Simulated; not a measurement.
# Two runs on WSe₂

System: WSe₂ (3 atoms in the cell).
Method of run 1: DFT PBEsol, scalar-relativistic, plane waves, PAW, no spin polarisation.

The structure derives from a Materials Project entry. Text and figures count atoms from 1; the logs count them from 0 in places.

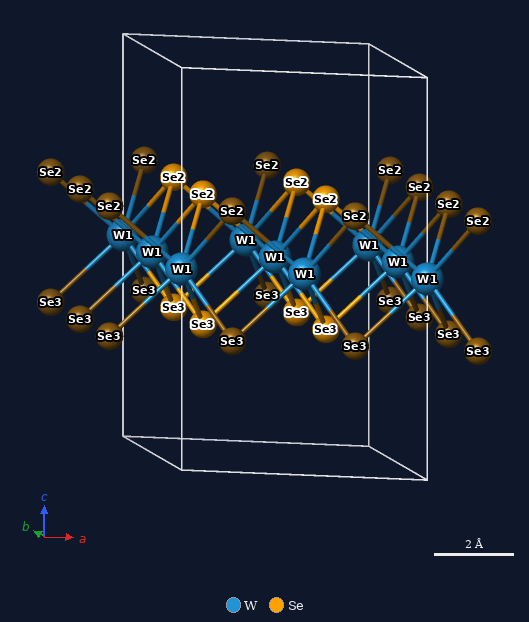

**Figure 1.** The structure as given in the input (ball-and-stick view of the 2 × 2 repeat of the cell, with the vacuum cut short, seen slightly off an axis; neighbours outside the cell are drawn fainter; atoms are numbered from 1 in the order of the input). Near neighbours in the crystal (not all of them lie inside the picture): W has 6 Se at 2.52 Å; Se has 3 W at 2.52 Å.

Input, run 1:
```yaml
crystal:
  lattice:
    - [3.2702526787, 0.0, 0.0]
    - [-1.6351263394, 2.8321218966, 0.0]
    - [0.0, 0.0, 16.6612169678]
  atoms:
    - { symbol: W, position: [0.0, 0.0, 0.0] }
    - { symbol: Se, position: [0.3333333333, 0.6666666667, 0.1003992722] }
    - { symbol: Se, position: [0.3333333333, 0.6666666667, 0.8996007278] }
basis:
  ecutwfc: 420
kpoints:
  mp_grid: { grid: [12, 12, 2] }
hamiltonian:
  xc: pbesol
scf:
  occupations: { method: gaussian, width: 0.02 }
output:
  forces: true
  stress: true
  eigenvalues: true
```

Command:
```bash
dft run input.yaml --threads 1 --pin off --max-ram 2560MiB --backend cpu --events-out ev --progress --plain --runs-dir out
```

Hardware: 1 thread of AMD EPYC 7571, 32 GiB of memory available, shared host.

Output, shortened to warnings, some set-up lines, iterations and results (run 1):
```
Basis set: ecut = 420 eV, 3067 PW (Γ), exchange–correlation on 48×48×240 points (8 copies of the dense FFT grid, shifted against one another)
Symmetry: 12 space group operations
k-points: 38 of 288 (time reversal used)
Initial density: superposition of atomic densities (neutral atoms: chi_scale 0, normalization atom), corrected by the library's trained network
[...]
SCF iter   1: F=—  HF=-21106.723914 eV  |F-HF|=—  |Δ(HF+E_count)|=         —  Δρ=3.48e-3  dr2=2.37e-2  ethr=1.77e-3  ⟨swp⟩=9.1  Hψ=5147  notcnv=0
SCF iter   2: F=—  HF=-21106.737343 eV  |F-HF|=—  |Δ(HF+E_count)|=   1.34e-2  Δρ=4.15e-3  dr2=9.80e-2  ethr=5.16e-5  ⟨swp⟩=4.7  Hψ=2817  notcnv=0  defer=38
SCF iter   3: F=—  HF=-21106.724379 eV  |F-HF|=—  |Δ(HF+E_count)|=   1.30e-2  Δρ=1.39e-3  dr2=3.51e-3  ethr=5.16e-5  ⟨swp⟩=3.0  Hψ=1586  notcnv=0  defer=38
SCF iter   4: F=—  HF=-21106.725221 eV  |F-HF|=—  |Δ(HF+E_count)|=   8.43e-4  Δρ=3.66e-4  dr2=7.48e-5  ethr=7.64e-6  ⟨swp⟩=2.0  Hψ=1441  notcnv=0
SCF iter   5: F=—  HF=-21106.725274 eV  |F-HF|=—  |Δ(HF+E_count)|=   5.22e-5  Δρ=6.81e-5  dr2=6.24e-6  ethr=1.63e-7  ⟨swp⟩=3.1  Hψ=2050  notcnv=0
SCF iter   6: F=—  HF=-21106.725278 eV  |F-HF|=—  |Δ(HF+E_count)|=   4.48e-6  Δρ=1.44e-5  dr2=1.56e-7  ethr=1.36e-8  ⟨swp⟩=2.1  Hψ=1379  notcnv=0
SCF iter   7: F=-21106.725278 eV  HF=-21106.725278 eV  |F-HF|=1.84e-8  |Δ(HF+E_count)|=   1.41e-7  Δρ=2.04e-6  dr2=4.14e-9  ethr=2.17e-10  ⟨swp⟩=8.0  Hψ=4759  notcnv=0
SCF 1 converged in 7 iterations: F = -21106.725278 eV  dr2 = 4.14e-9
SCF converged after 7 iterations
Free energy (F): -21106.725278 eV
Harris-Foulkes:  -21106.725278 eV  (|F-HF|=1.84e-8)
Internal energy: -21106.725278 eV  (E = F + TS)
E sigma→0 (E₀):  -21106.725278 eV
Fermi energy:    2.658404 eV
--- Per-component energies (eV) ---
  E_band       = -1339.293309
  E_kinetic    = 690.062645
  E_local      = -32682.577429  (includes V_loc(G=0)·N_el)
  E_nonlocal   = -1181.136184
  E_hartree    = 15981.512838
  E_xc         = -472.960483
  E_vxc        = -436.207171  (∫ρ·V_xc dr)
  E_paw        = -12172.258163  (= ΣΔE_a)
  E_vpaw       = 307.537904  (= ΣTr[D̂ρ^β])
  E_aug_tail   = -0.001276  (compensation charges beyond the density's cutoff)
  E_ewald      = 8728.394080
  E_core_change = 2.238693  (= ΣΔE_core)
  E_smearing   = -0.000000  (= −TS)
  E_closure    = -0.000000  (closes the sum)
  Σ components = -21106.725278   (vs F -21106.725278, Δ=0.00e0)
--- Forces (eV/Å), atoms counted from 1 ---
  atom   1  W     -0.00000000     0.00000000     0.00000000
  atom   2  Se     0.00000000     0.00000000    -0.00121325
  atom   3  Se     0.00000000     0.00000000     0.00121325
  max |Σ_I F_I| component: 1.39e-17 eV/Å
--- Stress (GPa, compression-positive) ---
       -0.004472      -0.000000       0.000000
       -0.000000      -0.004472       0.000000
        0.000000       0.000000      -0.004309
  P = ⅓ Tr σ = -0.0044 GPa (-0.044 kbar)
```

For run 2 the input was changed thus:
```diff
-    - [-1.6351263394, 2.8321218966, 0.0]
+    - [-1.6351263394, 2.8321218965, 0.0]
+  symmetry: { detect: false }
+  pseudopotentials: { kind: paw, source: dft }
+  initial_density: { chi_scale: 0.3 }
```

Predict how the results change.

The total energies belong to different models, so their difference says nothing on which is more stable or more accurate. The pressure goes from 0.00 to 0.34 GPa. The largest force goes from 0.001 to 0.074 eV/Å. The SCF takes 11 iterations against 7. The irreducible k-points go from 38 to 148. On the same kind of shared host run 2 took about 7.2 times as long. The two runs start from different initial densities, which also moves the count.

Output, shortened to warnings, some set-up lines, iterations and results (run 2):
```
Warning: basis.ecutwfc = 420 eV is below the records' recommended 760 eV, and the density's cutoff is lower with it unless basis.ecutrho_ratio is high enough to keep the records' density cutoff: compare with a run at a higher cutoff
Basis set: ecut = 420 eV, 3067 PW (Γ), exchange–correlation on 48×48×240 points (8 copies of the dense FFT grid, shifted against one another)
Symmetry: 1 space group operations
k-points: 148 of 288 (time reversal used)
Initial density: superposition of atomic densities (chi_scale 0.3, normalization cell, long waves kept (reshape's long-wave potential 0.68 eV rms))
[...]
SCF iter   1: F=—  HF=-28592.001010 eV  |F-HF|=—  |Δ(HF+E_count)|=         —  Δρ=7.48e-2  dr2=3.40e1  ethr=3.10e-3  ⟨swp⟩=10.2  Hψ=25211  notcnv=0
SCF iter   2: F=—  HF=-28591.399340 eV  |F-HF|=—  |Δ(HF+E_count)|=   6.02e-1  Δρ=8.80e-2  dr2=2.05e1  ethr=3.10e-3  ⟨swp⟩=4.0  Hψ=14005  notcnv=0  defer=209
SCF iter   3: F=—  HF=-28587.058124 eV  |F-HF|=—  |Δ(HF+E_count)|=    4.34e0  Δρ=2.37e-2  dr2=7.85e-1  ethr=3.10e-3  ⟨swp⟩=3.9  Hψ=12110  notcnv=0  defer=240
SCF iter   4: F=—  HF=-28586.965225 eV  |F-HF|=—  |Δ(HF+E_count)|=   9.29e-2  Δρ=1.15e-2  dr2=4.68e-1  ethr=1.31e-3  ⟨swp⟩=3.0  Hψ=10360  notcnv=0  defer=148
SCF iter   5: F=—  HF=-28586.888525 eV  |F-HF|=—  |Δ(HF+E_count)|=   7.67e-2  Δρ=2.48e-3  dr2=1.69e-2  ethr=7.81e-4  ⟨swp⟩=2.0  Hψ=6525  notcnv=0  defer=148
SCF iter   6: F=—  HF=-28586.884057 eV  |F-HF|=—  |Δ(HF+E_count)|=   4.47e-3  Δρ=4.73e-4  dr2=7.04e-4  ethr=2.81e-5  ⟨swp⟩=2.6  Hψ=8635  notcnv=0  defer=148
SCF iter   7: F=—  HF=-28586.884041 eV  |F-HF|=—  |Δ(HF+E_count)|=   1.57e-5  Δρ=1.03e-4  dr2=4.39e-5  ethr=1.17e-6  ⟨swp⟩=2.0  Hψ=6162  notcnv=0  defer=148
SCF iter   8: F=—  HF=-28586.883917 eV  |F-HF|=—  |Δ(HF+E_count)|=   1.24e-4  Δρ=9.20e-5  dr2=1.20e-4  ethr=7.32e-8  ⟨swp⟩=3.7  Hψ=9699  notcnv=0  defer=148
SCF iter   9: F=—  HF=-28586.883907 eV  |F-HF|=—  |Δ(HF+E_count)|=   9.77e-6  Δρ=2.62e-5  dr2=2.62e-6  ethr=7.32e-8  ⟨swp⟩=2.0  Hψ=5872  notcnv=0  defer=148
SCF iter  10: F=—  HF=-28586.883909 eV  |F-HF|=—  |Δ(HF+E_count)|=   1.22e-6  Δρ=1.50e-5  dr2=8.75e-7  ethr=4.37e-9  ⟨swp⟩=2.3  Hψ=8533  notcnv=0  defer=148
SCF iter  11: F=-28586.883908 eV  HF=-28586.883908 eV  |F-HF|=8.23e-8  |Δ(HF+E_count)|=   1.11e-7  Δρ=5.17e-6  dr2=9.03e-8  ethr=1.67e-10  ⟨swp⟩=11.9  Hψ=25146  notcnv=0
SCF 1 converged in 11 iterations: F = -28586.883908 eV  dr2 = 9.03e-8
SCF converged after 11 iterations
Free energy (F): -28586.883908 eV
Harris-Foulkes:  -28586.883908 eV  (|F-HF|=8.23e-8)
Internal energy: -28586.883908 eV  (E = F + TS)
E sigma→0 (E₀):  -28586.883908 eV
Fermi energy:    3.384049 eV
--- Per-component energies (eV) ---
  E_band       = -1686.906676
  E_kinetic    = 1158.031867
  E_local      = -66254.577390  (includes V_loc(G=0)·N_el)
  E_nonlocal   = 429.219532
  E_hartree    = 30502.887577
  E_xc         = -591.857577
  E_vxc        = -539.841265  (∫ρ·V_xc dr)
  E_paw        = -10514.450729  (= ΣΔE_a)
  E_vpaw       = 2514.447870  (= ΣTr[D̂ρ^β])
  E_aug_tail   = -0.001408  (compensation charges beyond the density's cutoff)
  E_ewald      = 16680.462418
  E_core_change = 3.401803  (= ΣΔE_core)
  E_smearing   = -0.000000  (= −TS)
  E_closure    = 0.000000  (closes the sum)
  Σ components = -28586.883908   (vs F -28586.883908, Δ=0.00e0)
--- Forces (eV/Å), atoms counted from 1 ---
  atom   1  W     -0.00000006    -0.00000008    -0.00001419
  atom   2  Se     0.00000001     0.00000002     0.07395761
  atom   3  Se    -0.00000001     0.00000001    -0.07396002
  max |Σ_I F_I| component: 1.66e-5 eV/Å
--- Stress (GPa, compression-positive) ---
        0.410493       0.000000       0.000000
        0.000000       0.410493       0.000000
        0.000000       0.000000       0.206561
  P = ⅓ Tr σ = 0.3425 GPa (3.425 kbar)
```

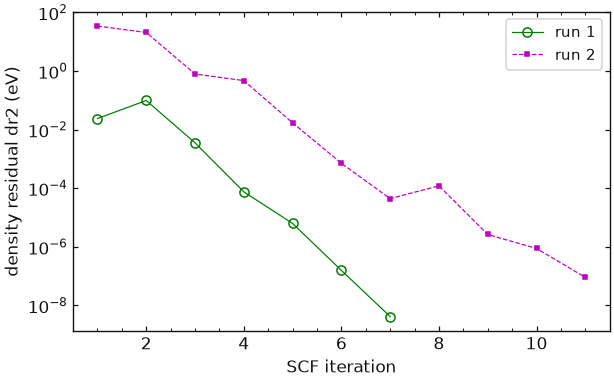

**Figure 2.** Convergence of the two runs: density residual dr2 against the SCF iteration. Run 1 takes 7 iterations in all, and run 2 takes 11.

The two runs side by side:

| quantity | run 1 | run 2 |
| --- | --- | --- |
| outcome | converged | converged |
| free energy per atom (eV) | −7035.5751 | −9528.9613 |
| gap on the mesh (eV) | 1.69 | 1.69 |
| pressure (GPa) | 0.00 | 0.34 |
| largest force (eV/Å) | 0.001 | 0.074 |
| SCF iterations | 7 | 11 |
| irreducible k-points | 38 | 148 |
| plane waves at Γ | 3067 | 3067 |
| wall time (shared host) | 24 s | 2.9 min |

For both runs: Spin–orbit coupling is left out, which matters for W. For run 2: These settings are looser than, or depart from, a standard set-up, so the numbers are not reference values for this system. Warnings: the cutoff is below the recommended one.
